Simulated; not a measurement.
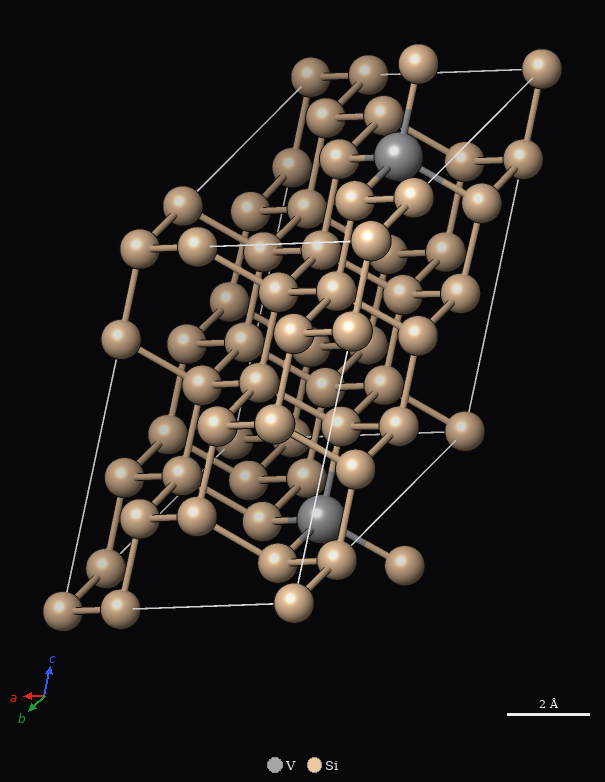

**Figure 1.** The structure (ball-and-stick view of the cell of the calculation, seen at an oblique angle; bonded neighbours outside the cell are drawn too). An atom can appear more than once, as a periodic image. Near neighbours in the periodic cell (some may lie outside the picture): V has 4 Si at 2.41 Å; Si has 4 Si at 2.34 to 2.35 Å; Si has 3 Si at 2.35 Å and 1 V at 2.41 Å.

# Single-point calculation, with input and output: VSi31 (part 1 of 2)

VSi31 (defect cell, 32 atoms in the cell), computed with DFT, PBEsol, plane waves, PAW, spin-polarised.

The structure derives from a Materials Project entry. Some settings of this run were made unusual or wrong on purpose.

What the program printed:
```
Engine: dft, x86_64-unknown-linux-gnu
Pseudopotentials: kind: paw
Pseudopotential: V, paw, valence charge 13, recommended cutoff 420 eV (normal), V.paw
Pseudopotential: Si, paw, valence charge 4, recommended cutoff 420 eV (normal), Si.paw
Functional definition: PBEsol
  exchange = pbesol_x
  correlation = pbesol_c
Crystal: 32 atoms, lattice volume = 641.770 Å³
Basis set: ecut = 420 eV, 12527 PW (Γ), exchange–correlation on 128×128×128 points (8 copies of the dense FFT grid, shifted against one another)
Bands: 102, of which v1, the nominal top of the filled ones, is band 69 counted from 1 (68 counted from 0)
Symmetry: 1 space group operations
Space group: P1 (ITA 1), of the structure as read, at distance tolerance 8.6e-5 Å
Magnetic group: BNS 1.1 (UNI 1), of the structure as read, at distance tolerance 8.6e-5 Å
k-points: 14 of 27 (time reversal used)
Non-local potential: V, projectors of the file, l = 0: 3, l = 1: 2, l = 2: 3, l = 3: 1
Non-local potential: Si, projectors of the file, l = 0: 2, l = 1: 2, l = 2: 2
PAW form: soft (Blöchl's): semilocal exchange-correlation on the pseudo side does not see the compensation charge
PAW frozen core: V, regenerated for the run's functional, and the local potential with it (the file was generated under x = pbe(κ = 0.804, μ = 0.2195149727645171), c = pbe(β = 0.06672455060314922))
PAW frozen core: Si, regenerated for the run's functional, and the local potential with it (the file was generated under x = pbe(κ = 0.804, μ = 0.2195149727645171), c = pbe(β = 0.06672455060314922))
PAW one-centre angular grid: V, 590 points (default); XC on 64 Gauss nodes
PAW one-centre angular grid: Si, 110 points (default); XC on 64 Gauss nodes
Initial density: superposition of atomic densities (chi_scale 0.1, normalization cell)
Starting moments: Σ|m| = 2 μB on 1 of 32 sites
Initial wavefunctions: pseudopotential atomic-orbital guess
Functional: x = pbesol(κ = 0.804, μ = 0.12345679012345678), c = pbesol(β = 0.046)
SCF iter   1: F=—  HF=-22151.927126 eV  |F-HF|=—  |Δ(HF+E_count)|=         —  Δρ=2.59e-2 (↑2.59e-2 ↓2.41e-2)  dr2=1.23e1  dr2_m=5.62e-1  M=1.000 μB ∫|m|=1.380 μB  β_m=0.00  ethr=3.10e-3  ⟨swp⟩=6.5  Hψ=13077  notcnv=0  defer=293
Mixer restart at iter 1: flushing history
preconditioner: auto → Resta (q_TF=auto, 2.109 Å⁻¹)  ε∞=5.7  [insulator: Δε(μ)=0.062 eV  Ē_g=7.655 eV  σ=0.020 eV  W_gap=0.62  n_scr=86 (ndim 1)  ℏωp=16.6 eV  f_vac=0.000  D(μ)=27.10/eV (n_scr^D=224)  ε∞_Penn≈5.7]
spin=Collinear: Resta preconditioning applied to the charge; magnetization (m = ρ↑ − ρ↓) channel mixes plain (no charge-response kernel on spin).
SCF iter   2: F=—  HF=-22151.935232 eV  |F-HF|=—  |Δ(HF+E_count)|=   8.11e-3  Δρ=2.60e-2 (↑2.60e-2 ↓2.41e-2)  dr2=1.24e1  dr2_m=5.55e-1  M=1.000 μB ∫|m|=1.389 μB  β_m=0.00  ethr=3.10e-3  ⟨swp⟩=1.0  Hψ=3304  notcnv=0  defer=293
SCF iter   3: F=—  HF=-22151.928481 eV  |F-HF|=—  |Δ(HF+E_count)|=   6.75e-3  Δρ=2.59e-2 (↑2.59e-2 ↓2.41e-2)  dr2=1.23e1  dr2_m=5.53e-1  M=1.000 μB ∫|m|=1.388 μB  β_m=0.00  ethr=3.10e-3  ⟨swp⟩=1.0  Hψ=2856  notcnv=0  defer=293
SCF iter   4: F=—  HF=-22151.921418 eV  |F-HF|=—  |Δ(HF+E_count)|=   7.06e-3  Δρ=2.59e-2 (↑2.59e-2 ↓2.41e-2)  dr2=1.23e1  dr2_m=5.51e-1  M=1.000 μB ∫|m|=1.388 μB  β_m=0.00  ethr=3.10e-3  ⟨swp⟩=1.0  Hψ=2856  notcnv=0  defer=293
SCF iter   5: F=—  HF=-22151.914337 eV  |F-HF|=—  |Δ(HF+E_count)|=   7.08e-3  Δρ=2.59e-2 (↑2.59e-2 ↓2.41e-2)  dr2=1.23e1  dr2_m=5.48e-1  M=1.000 μB ∫|m|=1.388 μB  β_m=0.00  ethr=3.10e-3  ⟨swp⟩=1.0  Hψ=2856  notcnv=0  defer=293
SCF iter   6: F=—  HF=-22151.907251 eV  |F-HF|=—  |Δ(HF+E_count)|=   7.09e-3  Δρ=2.58e-2 (↑2.58e-2 ↓2.40e-2)  dr2=1.23e1  dr2_m=5.46e-1  M=1.000 μB ∫|m|=1.388 μB  β_m=0.00  ethr=3.10e-3  ⟨swp⟩=1.0  Hψ=2856  notcnv=0  defer=293
SCF iter   7: F=—  HF=-22151.900181 eV  |F-HF|=—  |Δ(HF+E_count)|=   7.07e-3  Δρ=2.58e-2 (↑2.58e-2 ↓2.40e-2)  dr2=1.23e1  dr2_m=5.44e-1  M=1.000 μB ∫|m|=1.388 μB  β_m=0.00  ethr=3.10e-3  ⟨swp⟩=1.0  Hψ=2856  notcnv=0  defer=293
SCF iter   8: F=—  HF=-22151.893125 eV  |F-HF|=—  |Δ(HF+E_count)|=   7.06e-3  Δρ=2.58e-2 (↑2.58e-2 ↓2.40e-2)  dr2=1.22e1  dr2_m=5.42e-1  M=1.000 μB ∫|m|=1.389 μB  β_m=0.00  ethr=3.10e-3  ⟨swp⟩=1.0  Hψ=2856  notcnv=0  defer=293
SCF iter   9: F=—  HF=-22151.886085 eV  |F-HF|=—  |Δ(HF+E_count)|=   7.04e-3  Δρ=2.57e-2 (↑2.57e-2 ↓2.40e-2)  dr2=1.22e1  dr2_m=5.40e-1  M=1.000 μB ∫|m|=1.389 μB  β_m=0.00  ethr=3.10e-3  ⟨swp⟩=1.0  Hψ=2856  notcnv=0  defer=293
SCF iter  10: F=—  HF=-22151.879061 eV  |F-HF|=—  |Δ(HF+E_count)|=   7.02e-3  Δρ=2.57e-2 (↑2.57e-2 ↓2.39e-2)  dr2=1.22e1  dr2_m=5.37e-1  M=1.000 μB ∫|m|=1.389 μB  β_m=0.00  ethr=3.10e-3  ⟨swp⟩=1.0  Hψ=2856  notcnv=0  defer=293
SCF iter  11: F=—  HF=-22151.872053 eV  |F-HF|=—  |Δ(HF+E_count)|=   7.01e-3  Δρ=2.57e-2 (↑2.57e-2 ↓2.39e-2)  dr2=1.22e1  dr2_m=5.35e-1  M=1.000 μB ∫|m|=1.389 μB  β_m=0.00  ethr=3.10e-3  ⟨swp⟩=1.0  Hψ=2856  notcnv=0  defer=293
SCF iter  12: F=—  HF=-22151.865061 eV  |F-HF|=—  |Δ(HF+E_count)|=   6.99e-3  Δρ=2.56e-2 (↑2.56e-2 ↓2.39e-2)  dr2=1.21e1  dr2_m=5.33e-1  M=1.000 μB ∫|m|=1.389 μB  β_m=0.00  ethr=3.10e-3  ⟨swp⟩=1.0  Hψ=2856  notcnv=0  defer=293
SCF iter  13: F=—  HF=-22151.858085 eV  |F-HF|=—  |Δ(HF+E_count)|=   6.98e-3  Δρ=2.56e-2 (↑2.56e-2 ↓2.39e-2)  dr2=1.21e1  dr2_m=5.31e-1  M=1.000 μB ∫|m|=1.389 μB  β_m=0.00  ethr=3.10e-3  ⟨swp⟩=1.0  Hψ=2856  notcnv=0  defer=293
SCF iter  14: F=—  HF=-22151.851125 eV  |F-HF|=—  |Δ(HF+E_count)|=   6.96e-3  Δρ=2.56e-2 (↑2.56e-2 ↓2.39e-2)  dr2=1.21e1  dr2_m=5.28e-1  M=1.000 μB ∫|m|=1.389 μB  β_m=0.00  ethr=3.10e-3  ⟨swp⟩=1.0  Hψ=2856  notcnv=0  defer=293
SCF iter  15: F=—  HF=-22151.844181 eV  |F-HF|=—  |Δ(HF+E_count)|=   6.94e-3  Δρ=2.55e-2 (↑2.55e-2 ↓2.38e-2)  dr2=1.21e1  dr2_m=5.26e-1  M=1.000 μB ∫|m|=1.389 μB  β_m=0.00  ethr=3.10e-3  ⟨swp⟩=1.0  Hψ=2856  notcnv=0  defer=293
SCF iter  16: F=—  HF=-22151.837253 eV  |F-HF|=—  |Δ(HF+E_count)|=   6.93e-3  Δρ=2.55e-2 (↑2.55e-2 ↓2.38e-2)  dr2=1.21e1  dr2_m=5.24e-1  M=1.000 μB ∫|m|=1.389 μB  β_m=0.00  ethr=3.10e-3  ⟨swp⟩=1.0  Hψ=2856  notcnv=0  defer=293
SCF iter  17: F=—  HF=-22151.830340 eV  |F-HF|=—  |Δ(HF+E_count)|=   6.91e-3  Δρ=2.55e-2 (↑2.55e-2 ↓2.38e-2)  dr2=1.20e1  dr2_m=5.22e-1  M=1.000 μB ∫|m|=1.389 μB  β_m=0.00  ethr=3.10e-3  ⟨swp⟩=1.0  Hψ=2856  notcnv=0  defer=293
SCF iter  18: F=—  HF=-22151.823443 eV  |F-HF|=—  |Δ(HF+E_count)|=   6.90e-3  Δρ=2.54e-2 (↑2.54e-2 ↓2.38e-2)  dr2=1.20e1  dr2_m=5.20e-1  M=1.000 μB ∫|m|=1.389 μB  β_m=0.00  ethr=3.10e-3  ⟨swp⟩=1.0  Hψ=2856  notcnv=0  defer=293
SCF iter  19: F=—  HF=-22151.816562 eV  |F-HF|=—  |Δ(HF+E_count)|=   6.88e-3  Δρ=2.54e-2 (↑2.54e-2 ↓2.37e-2)  dr2=1.20e1  dr2_m=5.18e-1  M=1.000 μB ∫|m|=1.389 μB  β_m=0.00  ethr=3.10e-3  ⟨swp⟩=1.0  Hψ=2856  notcnv=0  defer=293
SCF iter  20: F=—  HF=-22151.809697 eV  |F-HF|=—  |Δ(HF+E_count)|=   6.87e-3  Δρ=2.54e-2 (↑2.54e-2 ↓2.37e-2)  dr2=1.20e1  dr2_m=5.15e-1  M=1.000 μB ∫|m|=1.389 μB  β_m=0.00  ethr=3.10e-3  ⟨swp⟩=1.0  Hψ=2856  notcnv=0  defer=293
SCF iter  21: F=—  HF=-22151.802847 eV  |F-HF|=—  |Δ(HF+E_count)|=   6.85e-3  Δρ=2.53e-2 (↑2.53e-2 ↓2.37e-2)  dr2=1.19e1  dr2_m=5.13e-1  M=1.000 μB ∫|m|=1.389 μB  β_m=0.00  ethr=3.10e-3  ⟨swp⟩=1.0  Hψ=2856  notcnv=0  defer=293
SCF iter  22: F=—  HF=-22151.796013 eV  |F-HF|=—  |Δ(HF+E_count)|=   6.83e-3  Δρ=2.53e-2 (↑2.53e-2 ↓2.37e-2)  dr2=1.19e1  dr2_m=5.11e-1  M=1.000 μB ∫|m|=1.389 μB  β_m=0.00  ethr=3.10e-3  ⟨swp⟩=1.0  Hψ=2856  notcnv=0  defer=293
SCF iter  23: F=—  HF=-22151.789194 eV  |F-HF|=—  |Δ(HF+E_count)|=   6.82e-3  Δρ=2.53e-2 (↑2.53e-2 ↓2.37e-2)  dr2=1.19e1  dr2_m=5.09e-1  M=1.000 μB ∫|m|=1.389 μB  β_m=0.00  ethr=3.10e-3  ⟨swp⟩=1.0  Hψ=2856  notcnv=0  defer=293
SCF iter  24: F=—  HF=-22151.782391 eV  |F-HF|=—  |Δ(HF+E_count)|=   6.80e-3  Δρ=2.53e-2 (↑2.53e-2 ↓2.36e-2)  dr2=1.19e1  dr2_m=5.07e-1  M=1.000 μB ∫|m|=1.389 μB  β_m=0.00  ethr=3.10e-3  ⟨swp⟩=1.0  Hψ=2856  notcnv=0  defer=293
SCF iter  25: F=—  HF=-22151.775603 eV  |F-HF|=—  |Δ(HF+E_count)|=   6.79e-3  Δρ=2.52e-2 (↑2.52e-2 ↓2.36e-2)  dr2=1.19e1  dr2_m=5.05e-1  M=1.000 μB ∫|m|=1.389 μB  β_m=0.00  ethr=3.10e-3  ⟨swp⟩=1.0  Hψ=2856  notcnv=0  defer=293
SCF iter  26: F=—  HF=-22151.768831 eV  |F-HF|=—  |Δ(HF+E_count)|=   6.77e-3  Δρ=2.52e-2 (↑2.52e-2 ↓2.36e-2)  dr2=1.18e1  dr2_m=5.03e-1  M=1.000 μB ∫|m|=1.389 μB  β_m=0.00  ethr=3.10e-3  ⟨swp⟩=1.0  Hψ=2856  notcnv=0  defer=293
SCF iter  27: F=—  HF=-22151.762074 eV  |F-HF|=—  |Δ(HF+E_count)|=   6.76e-3  Δρ=2.52e-2 (↑2.52e-2 ↓2.36e-2)  dr2=1.18e1  dr2_m=5.01e-1  M=1.000 μB ∫|m|=1.389 μB  β_m=0.00  ethr=3.10e-3  ⟨swp⟩=1.0  Hψ=2856  notcnv=0  defer=293
SCF iter  28: F=—  HF=-22151.755332 eV  |F-HF|=—  |Δ(HF+E_count)|=   6.74e-3  Δρ=2.51e-2 (↑2.51e-2 ↓2.35e-2)  dr2=1.18e1  dr2_m=4.99e-1  M=1.000 μB ∫|m|=1.389 μB  β_m=0.00  ethr=3.10e-3  ⟨swp⟩=1.0  Hψ=2856  notcnv=0  defer=293
SCF iter  29: F=—  HF=-22151.748606 eV  |F-HF|=—  |Δ(HF+E_count)|=   6.73e-3  Δρ=2.51e-2 (↑2.51e-2 ↓2.35e-2)  dr2=1.18e1  dr2_m=4.96e-1  M=1.000 μB ∫|m|=1.390 μB  β_m=0.00  ethr=3.10e-3  ⟨swp⟩=1.0  Hψ=2856  notcnv=0  defer=293
SCF iter  30: F=—  HF=-22151.741895 eV  |F-HF|=—  |Δ(HF+E_count)|=   6.71e-3  Δρ=2.51e-2 (↑2.51e-2 ↓2.35e-2)  dr2=1.17e1  dr2_m=4.94e-1  M=1.000 μB ∫|m|=1.390 μB  β_m=0.00  ethr=3.10e-3  ⟨swp⟩=1.0  Hψ=2856  notcnv=0  defer=293
SCF iter  31: F=—  HF=-22151.735199 eV  |F-HF|=—  |Δ(HF+E_count)|=   6.70e-3  Δρ=2.50e-2 (↑2.50e-2 ↓2.35e-2)  dr2=1.17e1  dr2_m=4.92e-1  M=1.000 μB ∫|m|=1.390 μB  β_m=0.00  ethr=3.10e-3  ⟨swp⟩=1.0  Hψ=2856  notcnv=0  defer=293
SCF iter  32: F=—  HF=-22151.728518 eV  |F-HF|=—  |Δ(HF+E_count)|=   6.68e-3  Δρ=2.50e-2 (↑2.50e-2 ↓2.35e-2)  dr2=1.17e1  dr2_m=4.90e-1  M=1.000 μB ∫|m|=1.390 μB  β_m=0.00  ethr=3.10e-3  ⟨swp⟩=1.0  Hψ=2856  notcnv=0  defer=293
SCF iter  33: F=—  HF=-22151.721852 eV  |F-HF|=—  |Δ(HF+E_count)|=   6.67e-3  Δρ=2.50e-2 (↑2.50e-2 ↓2.34e-2)  dr2=1.17e1  dr2_m=4.88e-1  M=1.000 μB ∫|m|=1.390 μB  β_m=0.00  ethr=3.10e-3  ⟨swp⟩=1.0  Hψ=2856  notcnv=0  defer=293
SCF iter  34: F=—  HF=-22151.715202 eV  |F-HF|=—  |Δ(HF+E_count)|=   6.65e-3  Δρ=2.49e-2 (↑2.49e-2 ↓2.34e-2)  dr2=1.17e1  dr2_m=4.86e-1  M=1.000 μB ∫|m|=1.390 μB  β_m=0.00  ethr=3.10e-3  ⟨swp⟩=1.0  Hψ=2856  notcnv=0  defer=293
SCF iter  35: F=—  HF=-22151.708566 eV  |F-HF|=—  |Δ(HF+E_count)|=   6.64e-3  Δρ=2.49e-2 (↑2.49e-2 ↓2.34e-2)  dr2=1.16e1  dr2_m=4.84e-1  M=1.000 μB ∫|m|=1.390 μB  β_m=0.00  ethr=3.10e-3  ⟨swp⟩=1.0  Hψ=2856  notcnv=0  defer=293
SCF iter  36: F=—  HF=-22151.701946 eV  |F-HF|=—  |Δ(HF+E_count)|=   6.62e-3  Δρ=2.49e-2 (↑2.49e-2 ↓2.34e-2)  dr2=1.16e1  dr2_m=4.82e-1  M=1.000 μB ∫|m|=1.390 μB  β_m=0.00  ethr=3.10e-3  ⟨swp⟩=1.0  Hψ=2856  notcnv=0  defer=293
SCF iter  37: F=—  HF=-22151.695340 eV  |F-HF|=—  |Δ(HF+E_count)|=   6.61e-3  Δρ=2.48e-2 (↑2.48e-2 ↓2.34e-2)  dr2=1.16e1  dr2_m=4.80e-1  M=1.000 μB ∫|m|=1.390 μB  β_m=0.00  ethr=3.10e-3  ⟨swp⟩=1.0  Hψ=2856  notcnv=0  defer=293
SCF iter  38: F=—  HF=-22151.688750 eV  |F-HF|=—  |Δ(HF+E_count)|=   6.59e-3  Δρ=2.48e-2 (↑2.48e-2 ↓2.33e-2)  dr2=1.16e1  dr2_m=4.78e-1  M=1.000 μB ∫|m|=1.390 μB  β_m=0.00  ethr=3.10e-3  ⟨swp⟩=1.0  Hψ=2856  notcnv=0  defer=293
SCF iter  39: F=—  HF=-22151.682174 eV  |F-HF|=—  |Δ(HF+E_count)|=   6.58e-3  Δρ=2.48e-2 (↑2.48e-2 ↓2.33e-2)  dr2=1.16e1  dr2_m=4.76e-1  M=1.000 μB ∫|m|=1.390 μB  β_m=0.00  ethr=3.10e-3  ⟨swp⟩=1.0  Hψ=2856  notcnv=0  defer=293
SCF iter  40: F=—  HF=-22151.676150 eV  |F-HF|=—  |Δ(HF+E_count)|=   6.02e-3  Δρ=2.48e-2 (↑2.48e-2 ↓2.33e-2)  dr2=1.15e1  dr2_m=4.74e-1  M=1.000 μB ∫|m|=1.390 μB  ethr=7.30e-7  ⟨swp⟩=11.5  Hψ=14217  notcnv=0
Mixer restart at iter 40: flushing history
iteration 40: the SCF's residuals had fallen too slowly under its mixing. It goes on by minimising its free energy, and can end on another state than longer mixing would; under `scf.algorithm: density_mixing` no SCF does so, but by `scf.convergence.dm_fallback`
SCF iter  41: F=—  HF=-22148.807874 eV  |F-HF|=—  |Δ(HF+E_count)|=    2.87e0  Δρ=4.41e-3 (↑4.41e-3 ↓4.32e-3)  dr2=9.37e-1  dr2_m=1.20e-3  M=1.130 μB ∫|m|=1.646 μB  ethr=7.30e-7  ⟨swp⟩=10.6  Hψ=30410  notcnv=0
SCF iter  42: F=—  HF=-22148.501827 eV  |F-HF|=—  |Δ(HF+E_count)|=   3.06e-1  Δρ=9.45e-4 (↑8.61e-4 ↓9.45e-4)  dr2=5.51e-2  dr2_m=1.48e-4  M=1.009 μB ∫|m|=1.632 μB  ethr=7.30e-7  ⟨swp⟩=9.9  Hψ=21602  notcnv=0
SCF iter  43: F=—  HF=-22148.495095 eV  |F-HF|=—  |Δ(HF+E_count)|=   6.73e-3  Δρ=6.61e-4 (↑6.61e-4 ↓2.58e-4)  dr2=2.17e-2  dr2_m=5.58e-4  M=1.000 μB ∫|m|=1.560 μB  ethr=7.30e-7  ⟨swp⟩=7.6  Hψ=18121  notcnv=0
SCF iter  44: F=—  HF=-22148.492722 eV  |F-HF|=—  |Δ(HF+E_count)|=   2.37e-3  Δρ=1.98e-4 (↑1.98e-4 ↓5.61e-5)  dr2=4.05e-4  dr2_m=8.11e-5  M=1.000 μB ∫|m|=1.572 μB  ethr=7.30e-7  ⟨swp⟩=6.9  Hψ=16856  notcnv=0
SCF iter  45: F=—  HF=-22148.492708 eV  |F-HF|=—  |Δ(HF+E_count)|=   1.48e-5  Δρ=3.60e-5 (↑3.60e-5 ↓2.15e-5)  dr2=1.81e-5  dr2_m=3.45e-6  M=1.000 μB ∫|m|=1.565 μB  ethr=2.96e-7  ⟨swp⟩=4.8  Hψ=11941  notcnv=0
SCF iter  46: F=—  HF=-22148.492708 eV  |F-HF|=—  |Δ(HF+E_count)|=   5.71e-7  Δρ=3.39e-6 (↑3.39e-6 ↓3.11e-6)  dr2=5.02e-7  dr2_m=2.16e-8  M=1.000 μB ∫|m|=1.561 μB  ethr=1.32e-8  ⟨swp⟩=3.2  Hψ=10320  notcnv=0
SCF iter  47: F=-22148.492708 eV  HF=-22148.492708 eV  |F-HF|=2.92e-8  |Δ(HF+E_count)|=   1.58e-7  Δρ=1.10e-6 (↑1.10e-6 ↓1.08e-6)  dr2=3.16e-8  dr2_m=5.85e-10  M=1.000 μB ∫|m|=1.561 μB  ethr=7.30e-11  ⟨swp⟩=2.9  Hψ=10023  notcnv=0
SCF iter  48: F=-22148.492708 eV  HF=-22148.492708 eV  |F-HF|=2.93e-8  |Δ(HF+E_count)|=  7.28e-12  Δρ=1.10e-6 (↑1.10e-6 ↓1.08e-6)  dr2=3.17e-8  dr2_m=5.88e-10  M=1.000 μB ∫|m|=1.561 μB  ethr=2.30e-11  ⟨swp⟩=1.8  Hψ=9264  notcnv=0
SCF 1 converged in 48 iterations: F = -22148.492708 eV  dr2 = 3.17e-8
  greatest PAW one-centre occupation: 1.000 electrons in one spin orbital (limit 2), on the V atom at site 0 (counted from 0), in its partial waves of l = 0
```

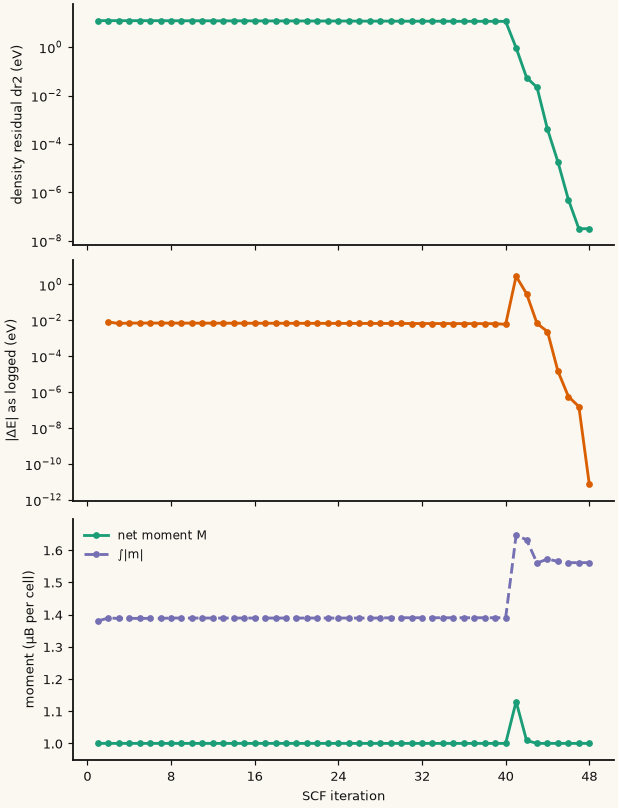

**Figure 2.** Convergence of the self-consistent field: density residual dr2, size of the energy change and magnetic moment against the SCF iteration. The residual lingers near 10 from about step 1 to 40 before it falls again. The net moment starts and ends at 1.0 μB per cell.

Cost: the run behind this (32 atoms in its input) needed 6.5 min on 4 threads of virtual AMD Turin (Zen 5), with a peak memory of 4.3 GiB. Command: `dft run input.yaml --threads 4 --pin off --max-ram 10240MiB --backend cpu --events-out ev --progress --plain --runs-dir out`. The host was shared with other jobs. The program was a development build.
